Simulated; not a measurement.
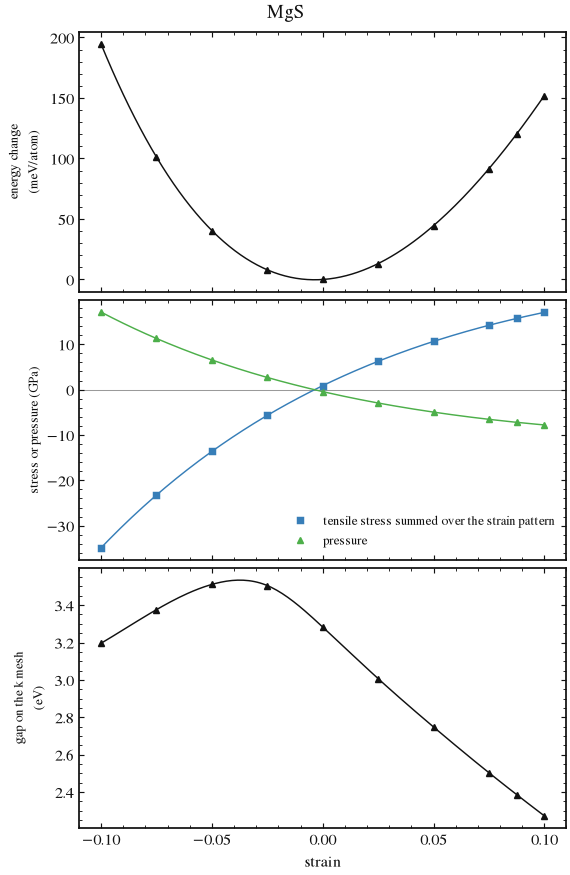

**Figure.** Energy change, tensile stress summed over the strain pattern, pressure and gap on the k mesh against strain for MgS, space group F-43m (No. 216).

The energy rises on both sides of the starting structure, which is therefore the lowest of these points. The energy change is 195 meV/atom at strain −0.1000 and 152 meV/atom at 0.1000; the lowest computed point is at strain 0.0000 (0 meV/atom). The tensile stress summed over the strain pattern rises from −34.9 GPa at strain −0.1000 to 17.0 GPa at 0.1000, and changes sign near −0.003. The pressure falls from 17.1 GPa at strain −0.1000 to −7.8 GPa at 0.1000, and changes sign near −0.003. The gap on the k mesh stays open and runs from 3.196 eV at strain −0.1000 to 2.272 eV at 0.1000, with its largest value, 3.511 eV, at −0.0500.

Computed with an electronic-structure code: homogeneous strain of a crystal along one Voigt pattern with engineering shear, fractional coordinates fixed, by plane-wave density functional theory with PAW datasets, free energies less that of the undisturbed cell, pressure positive in compression; scalar-relativistic. Level: PBEsol, no spin polarisation.

wave cutoff 420 eV; k mesh 8×8×8; occupations Gaussian; smearing width 0.05 eV; k shift (0, 0, 0) (mesh steps); start as given; strain pattern (1, 1, 0, 0, 0, 0) (xx yy zz yz xz xy with engineering shear).

Structure:
```xyz
2
Lattice="0.0000 2.8331 2.8331 2.8331 0.0000 2.8331 2.8331 2.8331 0.0000" Properties=species:S:1:pos:R:3 pbc="T T T"
Mg    0.0000    0.0000    0.0000
S     4.2497    4.2497    4.2497
```

Caveats: reference crystal is not relaxed.

Timing: 10 of the runs behind this (PBEsol single point; inputs of 2 atoms) took 1.9 to 5.8 s of wall time each (median 3.2 s), on one thread (processor not recorded). Launch command: `dft run input.yaml --threads 1 --pin off --max-ram 1228MiB --backend cpu --events-out ev --progress --plain --runs-dir out`. The program was a development build.
